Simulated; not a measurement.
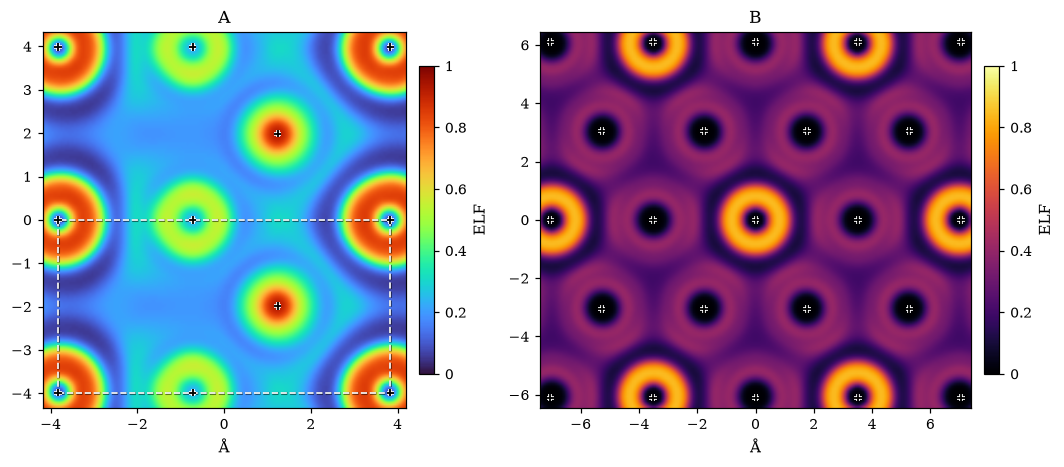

The ELF of 2 systems, each on a plane through atoms (crosses mark nuclei in the plane).

Level of theory: DFT PBE, scalar-relativistic, plane waves, PAW.

System 1: LaPb$_{3}$, the (111) plane of the calculation cell. Space group Pm-3m; a generated structure, not necessarily the stable one; built by placing these elements on a known structure type.

```
La Pb
1.0
     9.95505    0.00000    0.00000
     0.00000    9.95505    0.00000
     0.00000    0.00000    9.95505
La Pb
8 24
Direct
  0.00000 0.50000 0.50000
  0.00000 0.50000 0.00000
  0.00000 0.00000 0.50000
  0.00000 0.00000 0.00000
  0.50000 0.50000 0.50000
  0.50000 0.50000 0.00000
  0.50000 0.00000 0.50000
  0.50000 0.00000 0.00000
  0.50000 0.25000 0.25000
  0.50000 0.25000 0.75000
  0.50000 0.75000 0.25000
  0.50000 0.75000 0.75000
  0.00000 0.25000 0.25000
  0.00000 0.25000 0.75000
  0.00000 0.75000 0.25000
  0.00000 0.75000 0.75000
  0.25000 0.25000 0.50000
  0.25000 0.25000 0.00000
  0.25000 0.75000 0.50000
  0.25000 0.75000 0.00000
  0.75000 0.25000 0.50000
  0.75000 0.25000 0.00000
  0.75000 0.75000 0.50000
  0.75000 0.75000 0.00000
  0.25000 0.00000 0.25000
  0.25000 0.00000 0.75000
  0.25000 0.50000 0.25000
  0.25000 0.50000 0.75000
  0.75000 0.00000 0.25000
  0.75000 0.00000 0.75000
  0.75000 0.50000 0.25000
  0.75000 0.50000 0.75000
```

System 2: GdCdPd, the (010) plane of the conventional cell. Space group P-62m; spin-polarised.

```
Gd Cd Pd
1.0
     7.66761    0.00000    0.00000
    -3.83380    6.64034    0.00000
     0.00000    0.00000    3.98168
Gd Cd Pd
3 3 3
Direct
  0.59489 0.00000 0.00000
  0.40511 0.40511 0.00000
  0.00000 0.59489 0.00000
  0.25575 0.00000 0.50000
  0.74425 0.74425 0.50000
  0.00000 0.25575 0.50000
  0.00000 0.00000 0.00000
  0.66667 0.33333 0.50000
  0.33333 0.66667 0.50000
```

Which map belongs to which system?

Panel A is system 2, GdCdPd: the plane holds Gd, Cd and Pd. Cd–Pd (2.79 Å): the ELF is about 0.20 at the midpoint; no shared electron pair shows on this line. Panel B is system 1, LaPb$_{3}$: the plane holds La and Pb. La–Pb (3.52 Å): the ELF is about 0.20 at the midpoint; no localised pair shows between them.

Wall times: PBE single point (32 atoms), 6.8 s; PBE cell relaxation (9 atoms), 2.7 min. They ran on 8 threads of AMD EPYC 7R13 (Zen 3). Launch command: `dft run input.yaml --threads 8 --pin off --max-ram 14336MiB --backend cpu --events-out ev --progress --plain --runs-dir out`. This isn't a like-for-like benchmark. The hosts were shared, so the times are rough. The program was a development build.
